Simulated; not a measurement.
**Run report: ZnSe, geometry relaxation (part 3 of 3)**

ZnSe (slab, 16 atoms in the cell); DFT PBE+D3(BJ), scalar-relativistic, plane waves, PAW, no spin polarisation; cutoff 420 eV, 2×2×1 k-mesh, Gaussian smearing of 0.05 eV. The structure derives from an entry of the Crystallography Open Database. The input holds or restrains some coordinates. It belongs to a series of runs on one base structure; here: clean slab, lower planes held.

Geometry of the input (Å; fractional positions):
```
7.9973  0.0000  0.0000
-3.9986  6.9259  0.0000
0.0000  0.0000  20.0811
Se 0.5000  0.0000  0.3984
Se 0.5000  0.5000  0.3984
Se 0.0000  0.0000  0.3984
Se 0.0000  0.5000  0.3984
Zn 0.1667  0.8333  0.4390
Zn 0.1667  0.3333  0.4390
Zn 0.6667  0.8333  0.4390
Zn 0.6667  0.3333  0.4390
Se 0.6667  0.8333  0.5610
Se 0.6667  0.3333  0.5610
Se 0.1667  0.8333  0.5610
Se 0.1667  0.3333  0.5610
Zn 0.3333  0.6667  0.6016
Zn 0.3333  0.1667  0.6016
Zn 0.8333  0.6667  0.6016
Zn 0.8333  0.1667  0.6016
```

Trajectory as extended XYZ, continued:
```
16
Lattice="7.9973 0.0000 0.0000 -3.9986 6.9259 0.0000 0.0000 0.0000 20.0811" Properties=species:S:1:pos:R:3:forces:R:3 step=2 energy=-70314.91801
Se    3.9986    0.0000    8.0000    0.0000   0.0000   0.6259
Se    1.9993    3.4629    8.0000    0.0000   0.0000   0.6259
Se    0.0000    0.0000    8.0000    0.0000   0.0000   0.6259
Se   -1.9993    3.4629    8.0000    0.0000   0.0000   0.6259
Zn   -1.9993    5.7715    8.8162    0.0000   0.0000  -0.9856
Zn    0.0000    2.3086    8.8162    0.0000   0.0000  -0.9856
Zn    1.9993    5.7715    8.8162    0.0000   0.0000  -0.9856
Zn    3.9986    2.3086    8.8162    0.0000   0.0000  -0.9856
Se    1.9993    5.7715   11.3510    0.0000   0.0000   0.7282
Se    3.9986    2.3086   11.3510    0.0000   0.0000   0.7282
Se   -1.9993    5.7715   11.3510    0.0000   0.0000   0.7282
Se    0.0000    2.3086   11.3510    0.0000   0.0000   0.7282
Zn    0.0000    4.6172   11.9824    0.0000   0.0000  -0.3682
Zn    1.9993    1.1543   11.9824    0.0000   0.0000  -0.3682
Zn    3.9986    4.6172   11.9824    0.0000   0.0000  -0.3682
Zn    5.9980    1.1543   11.9824    0.0000   0.0000  -0.3682
16
Lattice="7.9973 0.0000 0.0000 -3.9986 6.9259 0.0000 0.0000 0.0000 20.0811" Properties=species:S:1:pos:R:3:forces:R:3 step=3 energy=-70315.17887
Se    3.9986    0.0000    8.0000    0.0000   0.0000   0.6530
Se    1.9993    3.4629    8.0000    0.0000   0.0000   0.6530
Se    0.0000    0.0000    8.0000    0.0000   0.0000   0.6530
Se   -1.9993    3.4629    8.0000    0.0000   0.0000   0.6530
Zn   -1.9993    5.7715    8.8162    0.0000   0.0000  -0.7078
Zn    0.0000    2.3086    8.8162    0.0000   0.0000  -0.7078
Zn    1.9993    5.7715    8.8162    0.0000   0.0000  -0.7078
Zn    3.9986    2.3086    8.8162    0.0000   0.0000  -0.7078
Se    1.9993    5.7715   11.4871    0.0000   0.0000   0.2141
Se    3.9986    2.3086   11.4871    0.0000   0.0000   0.2141
Se   -1.9993    5.7715   11.4871    0.0000   0.0000   0.2141
Se    0.0000    2.3086   11.4871    0.0000   0.0000   0.2141
Zn    0.0000    4.6172   11.9660    0.0000   0.0000  -0.1591
Zn    1.9993    1.1543   11.9660    0.0000   0.0000  -0.1591
Zn    3.9986    4.6172   11.9660    0.0000   0.0000  -0.1591
Zn    5.9980    1.1543   11.9660    0.0000   0.0000  -0.1591
16
Lattice="7.9973 0.0000 0.0000 -3.9986 6.9259 0.0000 0.0000 0.0000 20.0811" Properties=species:S:1:pos:R:3:forces:R:3 step=4 energy=-70315.23020
Se    3.9986    0.0000    8.0000    0.0000   0.0000   0.6591
Se    1.9993    3.4629    8.0000    0.0000   0.0000   0.6591
Se    0.0000    0.0000    8.0000    0.0000   0.0000   0.6591
Se   -1.9993    3.4629    8.0000    0.0000   0.0000   0.6591
Zn   -1.9993    5.7715    8.8162    0.0000   0.0000  -0.5849
Zn    0.0000    2.3086    8.8162    0.0000   0.0000  -0.5849
Zn    1.9993    5.7715    8.8162    0.0000   0.0000  -0.5849
Zn    3.9986    2.3086    8.8162    0.0000   0.0000  -0.5849
Se    1.9993    5.7715   11.5829    0.0000   0.0000  -0.0356
Se    3.9986    2.3086   11.5829    0.0000   0.0000  -0.0356
Se   -1.9993    5.7715   11.5829    0.0000   0.0000  -0.0356
Se    0.0000    2.3086   11.5829    0.0000   0.0000  -0.0356
Zn    0.0000    4.6172   11.9034    0.0000   0.0000  -0.0387
Zn    1.9993    1.1543   11.9034    0.0000   0.0000  -0.0387
Zn    3.9986    4.6172   11.9034    0.0000   0.0000  -0.0387
Zn    5.9980    1.1543   11.9034    0.0000   0.0000  -0.0387
16
Lattice="7.9973 0.0000 0.0000 -3.9986 6.9259 0.0000 0.0000 0.0000 20.0811" Properties=species:S:1:pos:R:3:forces:R:3 step=5 energy=-70315.24150
Se    3.9986    0.0000    8.0000    0.0000   0.0000   0.6136
Se    1.9993    3.4629    8.0000    0.0000   0.0000   0.6136
Se    0.0000    0.0000    8.0000    0.0000   0.0000   0.6136
Se   -1.9993    3.4629    8.0000    0.0000   0.0000   0.6136
Zn   -1.9993    5.7715    8.8162    0.0000   0.0000  -0.6142
Zn    0.0000    2.3086    8.8162    0.0000   0.0000  -0.6142
Zn    1.9993    5.7715    8.8162    0.0000   0.0000  -0.6142
Zn    3.9986    2.3086    8.8162    0.0000   0.0000  -0.6142
Se    1.9993    5.7715   11.5373    0.0000   0.0000   0.0203
Se    3.9986    2.3086   11.5373    0.0000   0.0000   0.0203
Se   -1.9993    5.7715   11.5373    0.0000   0.0000   0.0203
Se    0.0000    2.3086   11.5373    0.0000   0.0000   0.0203
Zn    0.0000    4.6172   11.8200    0.0000   0.0000  -0.0197
Zn    1.9993    1.1543   11.8200    0.0000   0.0000  -0.0197
Zn    3.9986    4.6172   11.8200    0.0000   0.0000  -0.0197
Zn    5.9980    1.1543   11.8200    0.0000   0.0000  -0.0197
16
Lattice="7.9973 0.0000 0.0000 -3.9986 6.9259 0.0000 0.0000 0.0000 20.0811" Properties=species:S:1:pos:R:3:forces:R:3 step=6 energy=-70315.24421
Se    3.9986    0.0000    8.0000    0.0000   0.0000   0.6015
Se    1.9993    3.4629    8.0000    0.0000   0.0000   0.6015
Se    0.0000    0.0000    8.0000    0.0000   0.0000   0.6015
Se   -1.9993    3.4629    8.0000    0.0000   0.0000   0.6015
Zn   -1.9993    5.7715    8.8162    0.0000   0.0000  -0.6080
Zn    0.0000    2.3086    8.8162    0.0000   0.0000  -0.6080
Zn    1.9993    5.7715    8.8162    0.0000   0.0000  -0.6080
Zn    3.9986    2.3086    8.8162    0.0000   0.0000  -0.6080
Se    1.9993    5.7715   11.5373    0.0000   0.0000   0.0209
Se    3.9986    2.3086   11.5373    0.0000   0.0000   0.0209
Se   -1.9993    5.7715   11.5373    0.0000   0.0000   0.0209
Se    0.0000    2.3086   11.5373    0.0000   0.0000   0.0209
Zn    0.0000    4.6172   11.7786    0.0000   0.0000  -0.0145
Zn    1.9993    1.1543   11.7786    0.0000   0.0000  -0.0145
Zn    3.9986    4.6172   11.7786    0.0000   0.0000  -0.0145
Zn    5.9980    1.1543   11.7786    0.0000   0.0000  -0.0145
16
Lattice="7.9973 0.0000 0.0000 -3.9986 6.9259 0.0000 0.0000 0.0000 20.0811" Properties=species:S:1:pos:R:3:forces:R:3 step=7 energy=-70315.27833
Se    3.9986    0.0000    8.0000    0.0000   0.0000   0.5810
Se    1.9993    3.4629    8.0000    0.0000   0.0000   0.5810
Se    0.0000    0.0000    8.0000    0.0000   0.0000   0.5810
Se   -1.9993    3.4629    8.0000    0.0000   0.0000   0.5810
Zn   -1.9993    5.7715    8.8162    0.0000   0.0000  -0.5828
Zn    0.0000    2.3086    8.8162    0.0000   0.0000  -0.5828
Zn    1.9993    5.7715    8.8162    0.0000   0.0000  -0.5828
Zn    3.9986    2.3086    8.8162    0.0000   0.0000  -0.5828
Se    1.9993    5.7715   11.5541    0.0000   0.0000   0.1004
Se    3.9986    2.3086   11.5541    0.0000   0.0000   0.1004
Se   -1.9993    5.7715   11.5541    0.0000   0.0000   0.1004
Se    0.0000    2.3086   11.5541    0.0000   0.0000   0.1004
Zn    0.0000    4.6172   11.5997    0.0000   0.0000  -0.0986
Zn    1.9993    1.1543   11.5997    0.0000   0.0000  -0.0986
Zn    3.9986    4.6172   11.5997    0.0000   0.0000  -0.0986
Zn    5.9980    1.1543   11.5997    0.0000   0.0000  -0.0986
16
Lattice="7.9973 0.0000 0.0000 -3.9986 6.9259 0.0000 0.0000 0.0000 20.0811" Properties=species:S:1:pos:R:3:forces:R:3 step=8 energy=-70315.46763
Se    3.9986    0.0000    8.0000    0.0000   0.0000   0.6196
Se    1.9993    3.4629    8.0000    0.0000   0.0000   0.6196
Se    0.0000    0.0000    8.0000    0.0000   0.0000   0.6196
Se   -1.9993    3.4629    8.0000    0.0000   0.0000   0.6196
Zn   -1.9993    5.7715    8.8162    0.0000   0.0000  -0.5868
Zn    0.0000    2.3086    8.8162    0.0000   0.0000  -0.5868
Zn    1.9993    5.7715    8.8162    0.0000   0.0000  -0.5868
Zn    3.9986    2.3086    8.8162    0.0000   0.0000  -0.5868
Se    1.9993    5.7715   11.5853    0.0000   0.0000   0.2965
Se    3.9986    2.3086   11.5853    0.0000   0.0000   0.2965
Se   -1.9993    5.7715   11.5853    0.0000   0.0000   0.2965
Se    0.0000    2.3086   11.5853    0.0000   0.0000   0.2965
Zn    0.0000    4.6172   11.4024    0.0000   0.0000  -0.3293
Zn    1.9993    1.1543   11.4024    0.0000   0.0000  -0.3293
Zn    3.9986    4.6172   11.4024    0.0000   0.0000  -0.3293
Zn    5.9980    1.1543   11.4024    0.0000   0.0000  -0.3293
16
Lattice="7.9973 0.0000 0.0000 -3.9986 6.9259 0.0000 0.0000 0.0000 20.0811" Properties=species:S:1:pos:R:3:forces:R:3 step=9 energy=-70315.89369
Se    3.9986    0.0000    8.0000    0.0000   0.0000   0.6242
Se    1.9993    3.4629    8.0000    0.0000   0.0000   0.6242
Se    0.0000    0.0000    8.0000    0.0000   0.0000   0.6242
Se   -1.9993    3.4629    8.0000    0.0000   0.0000   0.6242
Zn   -1.9993    5.7715    8.8162    0.0000   0.0000  -0.4382
Zn    0.0000    2.3086    8.8162    0.0000   0.0000  -0.4382
Zn    1.9993    5.7715    8.8162    0.0000   0.0000  -0.4382
Zn    3.9986    2.3086    8.8162    0.0000   0.0000  -0.4382
Se    1.9993    5.7715   11.6724    0.0000   0.0000   0.2101
Se    3.9986    2.3086   11.6724    0.0000   0.0000   0.2101
Se   -1.9993    5.7715   11.6724    0.0000   0.0000   0.2101
Se    0.0000    2.3086   11.6724    0.0000   0.0000   0.2101
Zn    0.0000    4.6172   11.2081    0.0000   0.0000  -0.3957
Zn    1.9993    1.1543   11.2081    0.0000   0.0000  -0.3957
Zn    3.9986    4.6172   11.2081    0.0000   0.0000  -0.3957
Zn    5.9980    1.1543   11.2081    0.0000   0.0000  -0.3957
16
Lattice="7.9973 0.0000 0.0000 -3.9986 6.9259 0.0000 0.0000 0.0000 20.0811" Properties=species:S:1:pos:R:3:forces:R:3 step=10 energy=-70316.08467
Se    3.9986    0.0000    8.0000    0.0000   0.0000   0.5177
Se    1.9993    3.4629    8.0000    0.0000   0.0000   0.5177
Se    0.0000    0.0000    8.0000    0.0000   0.0000   0.5177
Se   -1.9993    3.4629    8.0000    0.0000   0.0000   0.5177
Zn   -1.9993    5.7715    8.8162    0.0000   0.0000  -0.2122
Zn    0.0000    2.3086    8.8162    0.0000   0.0000  -0.2122
Zn    1.9993    5.7715    8.8162    0.0000   0.0000  -0.2122
Zn    3.9986    2.3086    8.8162    0.0000   0.0000  -0.2122
Se    1.9993    5.7715   11.7148    0.0000   0.0000  -0.2732
Se    3.9986    2.3086   11.7148    0.0000   0.0000  -0.2732
Se   -1.9993    5.7715   11.7148    0.0000   0.0000  -0.2732
Se    0.0000    2.3086   11.7148    0.0000   0.0000  -0.2732
Zn    0.0000    4.6172   11.0132    0.0000   0.0000  -0.0318
Zn    1.9993    1.1543   11.0132    0.0000   0.0000  -0.0318
Zn    3.9986    4.6172   11.0132    0.0000   0.0000  -0.0318
Zn    5.9980    1.1543   11.0132    0.0000   0.0000  -0.0318
16
Lattice="7.9973 0.0000 0.0000 -3.9986 6.9259 0.0000 0.0000 0.0000 20.0811" Properties=species:S:1:pos:R:3:forces:R:3 step=11 energy=-70316.21212
Se    3.9986    0.0000    8.0000    0.0000   0.0000   0.2806
Se    1.9993    3.4629    8.0000    0.0000   0.0000   0.2806
Se    0.0000    0.0000    8.0000    0.0000   0.0000   0.2806
Se   -1.9993    3.4629    8.0000    0.0000   0.0000   0.2806
Zn   -1.9993    5.7715    8.8162    0.0000   0.0000  -0.2883
Zn    0.0000    2.3086    8.8162    0.0000   0.0000  -0.2883
Zn    1.9993    5.7715    8.8162    0.0000   0.0000  -0.2883
Zn    3.9986    2.3086    8.8162    0.0000   0.0000  -0.2883
Se    1.9993    5.7715   11.5305    0.0000   0.0000   0.0632
Se    3.9986    2.3086   11.5305    0.0000   0.0000   0.0632
Se   -1.9993    5.7715   11.5305    0.0000   0.0000   0.0632
Se    0.0000    2.3086   11.5305    0.0000   0.0000   0.0632
Zn    0.0000    4.6172   10.8176    0.0000   0.0000  -0.0549
Zn    1.9993    1.1543   10.8176    0.0000   0.0000  -0.0549
Zn    3.9986    4.6172   10.8176    0.0000   0.0000  -0.0549
Zn    5.9980    1.1543   10.8176    0.0000   0.0000  -0.0549
16
Lattice="7.9973 0.0000 0.0000 -3.9986 6.9259 0.0000 0.0000 0.0000 20.0811" Properties=species:S:1:pos:R:3:forces:R:3 step=12 energy=-70316.21465
Se    3.9986    0.0000    8.0000    0.0000   0.0000   0.2583
Se    1.9993    3.4629    8.0000    0.0000   0.0000   0.2583
Se    0.0000    0.0000    8.0000    0.0000   0.0000   0.2583
Se   -1.9993    3.4629    8.0000    0.0000   0.0000   0.2583
Zn   -1.9993    5.7715    8.8162    0.0000   0.0000  -0.2569
Zn    0.0000    2.3086    8.8162    0.0000   0.0000  -0.2569
Zn    1.9993    5.7715    8.8162    0.0000   0.0000  -0.2569
Zn    3.9986    2.3086    8.8162    0.0000   0.0000  -0.2569
Se    1.9993    5.7715   11.5324    0.0000   0.0000  -0.0096
Se    3.9986    2.3086   11.5324    0.0000   0.0000  -0.0096
Se   -1.9993    5.7715   11.5324    0.0000   0.0000  -0.0096
Se    0.0000    2.3086   11.5324    0.0000   0.0000  -0.0096
Zn    0.0000    4.6172   10.7930    0.0000   0.0000   0.0083
Zn    1.9993    1.1543   10.7930    0.0000   0.0000   0.0083
Zn    3.9986    4.6172   10.7930    0.0000   0.0000   0.0083
Zn    5.9980    1.1543   10.7930    0.0000   0.0000   0.0083
```

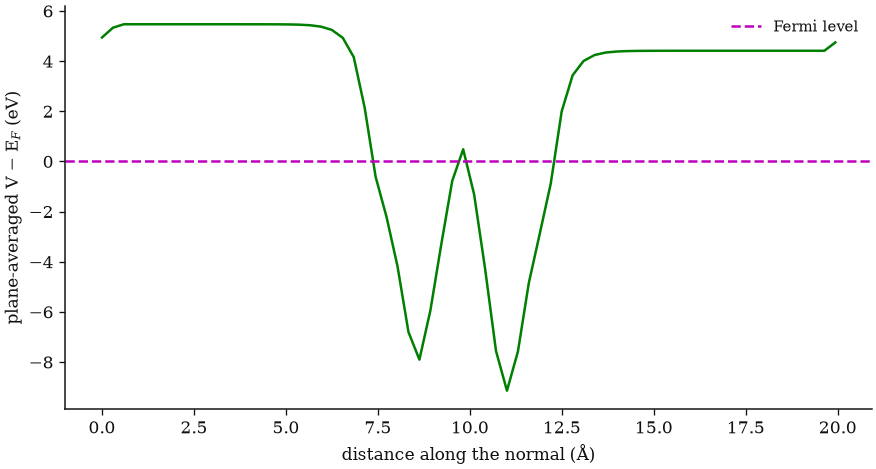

Figure 1. Plane average of the electrostatic potential energy of an electron across the cell, from the Fermi level. The vacuum level lies 4.42 eV above the Fermi level on the upper side and 5.47 eV on the lower.

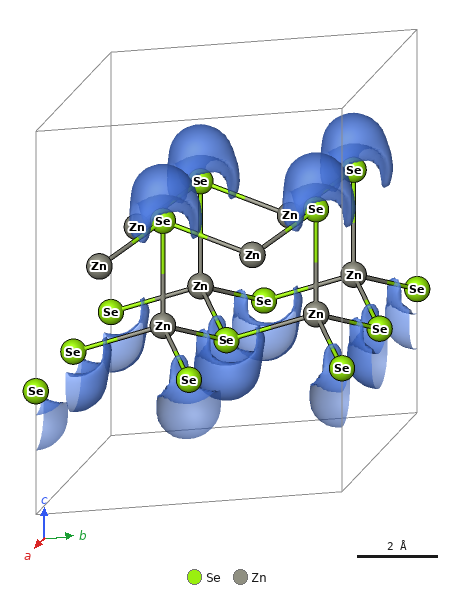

Figure 2. Isosurface of the ELF at 0.8 (blue), seen slightly off an axis. Only the valence region is drawn (cores and ρ < 0.01 e/Å³ removed). Sticks mark near contacts. Profiles from the grid: Zn–Se (2.42 Å): the ELF is about 0.60 at the midpoint. Zn–Se (2.72 Å): the ELF peaks at about 0.70 in the valence shell of Se, 0.8 Å from its nucleus, and drops to about 0.15 between the two atoms. The plotted fields are those of the smooth pseudo-waves, so they aren't physical inside the PAW spheres.

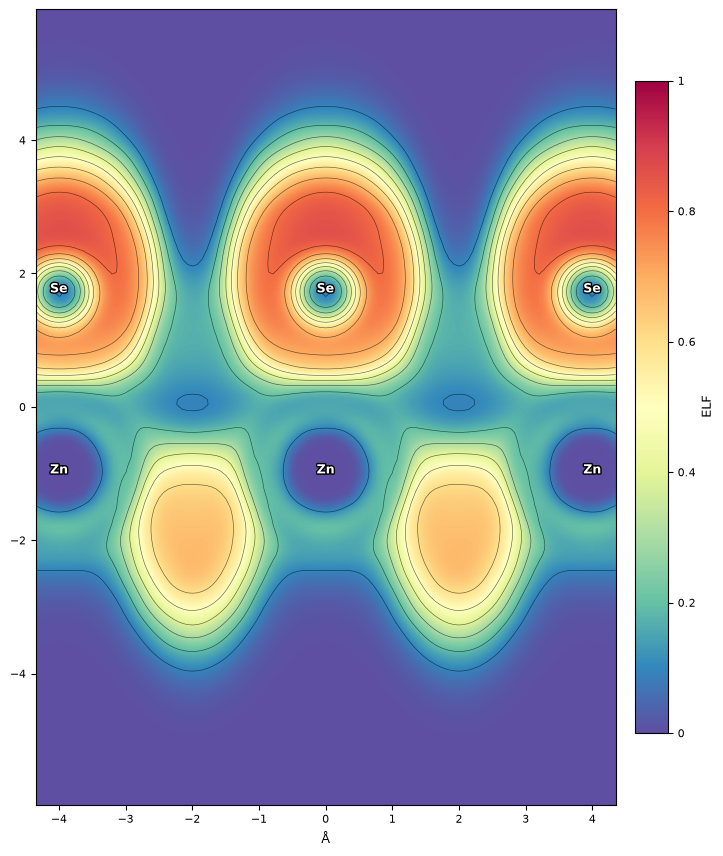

Figure 3. Electron localisation function on the (010) plane of the calculation cell, a cut from vacuum to vacuum. Atoms in the plane: Zn and Se. Zn–Se (2.72 Å): the ELF peaks at about 0.70 in the valence shell of Se, 0.8 Å from its nucleus, and drops to about 0.15 between the two atoms.

Timing: a run of the PBE+D3(BJ) relaxation behind this (16 atoms in its input) took 11 min of wall time on 4 threads of Intel Xeon at 2.5 GHz (Skylake/Cascade Lake), with a peak memory of 1.8 GiB. Launch command: `dft run input.yaml --threads 4 --pin off --max-ram 10240MiB --backend cpu --events-out ev --progress --plain --runs-dir out`. The host was shared, and the program was a development build.
